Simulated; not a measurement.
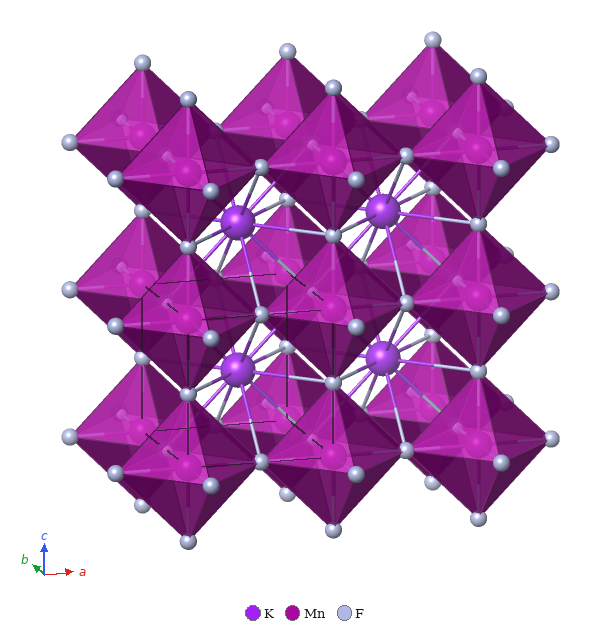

An orthographic polyhedral view of the structure, slightly off an axis. A block of 2×1×2 cells is shown, with one conventional unit cell in solid outline. Some neighbours outside the box are added.

The cell is given by a = 4.18 Å, b = 4.18 Å, c = 4.18 Å, α = 90.00°, β = 90.00°, γ = 90.00°.

The bonds drawn are F–K up to 3.38 Å, F–Mn up to 2.55 Å (cut-off distances).

The composition is KMnF3.

Which space group does it belong to?

Pm-3m (No. 221), with K on 1b, Mn on 1a and F on 3d.

Give the prototype.

Cubic perovskite.

What is the coordination of K?

Twelve F in a cuboctahedral arrangement at about 3.0 Å.

Describe the connectivity.

The bonds build a three-dimensional framework.

The structure comes from a structure listed in the Materials Project. Earlier steps of the study may have refined or changed the cell and positions. The program was used for an electronic-structure calculation on it.

At this level of theory the cell isn't at rest (stretched, at -15 GPa), so its distances can differ from those at equilibrium, the more so the softer the solid.

Timing: the LDA single point behind this (5 atoms in its input) took 4.9 s of wall time on one thread (processor not recorded). Command: `dft run input.yaml --threads 1 --pin off --max-ram 1331MiB --backend cpu --events-out ev --progress --plain --runs-dir out`. The program was a development build.
